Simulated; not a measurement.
Start from this file.

```cif
data_structure
_symmetry_space_group_name_H-M 'P 1'
_symmetry_Int_Tables_number 1
_cell_length_a 3.0062
_cell_length_b 3.0062
_cell_length_c 3.6075
_cell_angle_alpha 90.000
_cell_angle_beta 90.000
_cell_angle_gamma 90.000
_cell_volume 32.60
loop_
_atom_site_label
_atom_site_type_symbol
_atom_site_fract_x
_atom_site_fract_y
_atom_site_fract_z
_atom_site_occupancy
W1 W 0.00000 0.00000 0.00000 1
W2 W 0.50000 0.50000 0.50000 1
```

Interpret the file: composition, symmetry and coordination.

Answer. The element is tungsten. Its lattice is body-centred tetragonal, its space group I4/mmm (No. 139). The cell holds two atoms. W is coordinated by twelve W in a distorted cuboctahedral arrangement at 2.79 to 3.01 Å. The bonds build a three-dimensional framework.

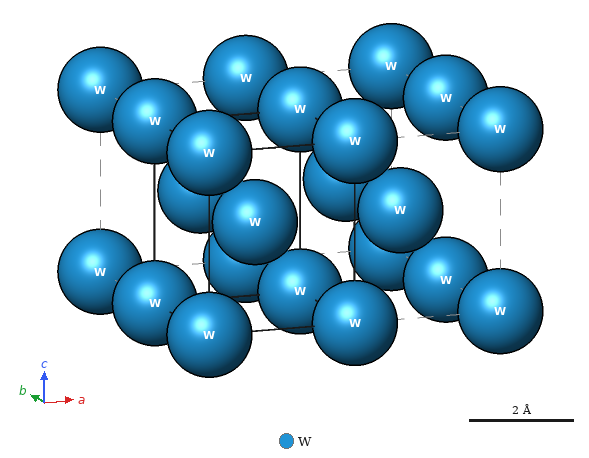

The image is a spheres-only drawing of a crystal, viewed slightly off an axis. A 2×2×1 array of cells is drawn; the conventional unit cell has the solid edges.

The structure was taken from a measured structure from the Crystallography Open Database. The cell was then strained or its atoms displaced on purpose. It went into a calculation with the program.

At this level of theory the cell isn't at rest (stretched, at -13 GPa), so its distances can differ from those at equilibrium, the more so the softer the solid.

Time and hardware: the LDA single point behind this needed 14 s on one thread (processor not recorded). The program was a development build.
